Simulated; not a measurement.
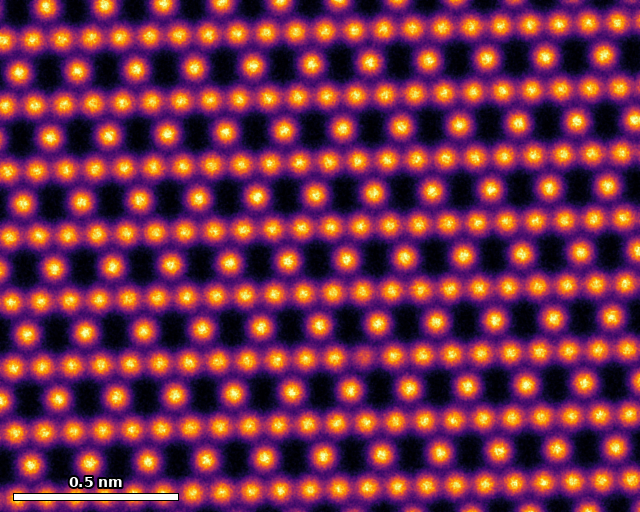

Z-contrast image of PbAu$_{2}$ (Fd-3m, No. 227) along [210]. Simulation: incoherent imaging, intensity Z^1.8 per atom, probe width 0.60 Å, thin sample. The probe carries 15 % of its weight in a tail 2.5 times as wide. Shot noise was added.

The sample is 3 repeats (53.8 Å) thick. One point defect was put into the perfect crystal, without relaxing the atoms around it. Brightness is counted from the darkest point of the image. Host structure: the end point of a relaxation with DFT, PAW plane waves, r2scan, spin-orbit.

> Where is the defect (in Å from the left and the top edge), and what does its contrast suggest?

At about 11 Å from the left and 11 Å from the top. The column is dimmer, which points to a vacancy or a lighter atom. The column holds 3 atoms (Au) through the sample, and one Au atom is missing, so its peak drops to about 65 % of that of its equals.

Time and hardware: the run behind this (6 atoms in its input) needed 7 min on 2 threads (processor not recorded). The command was `dft run input.yaml --threads 2 --pin off --max-ram 2560MiB --backend cpu --events-out ev --progress --plain --runs-dir out`. The program was a development build.
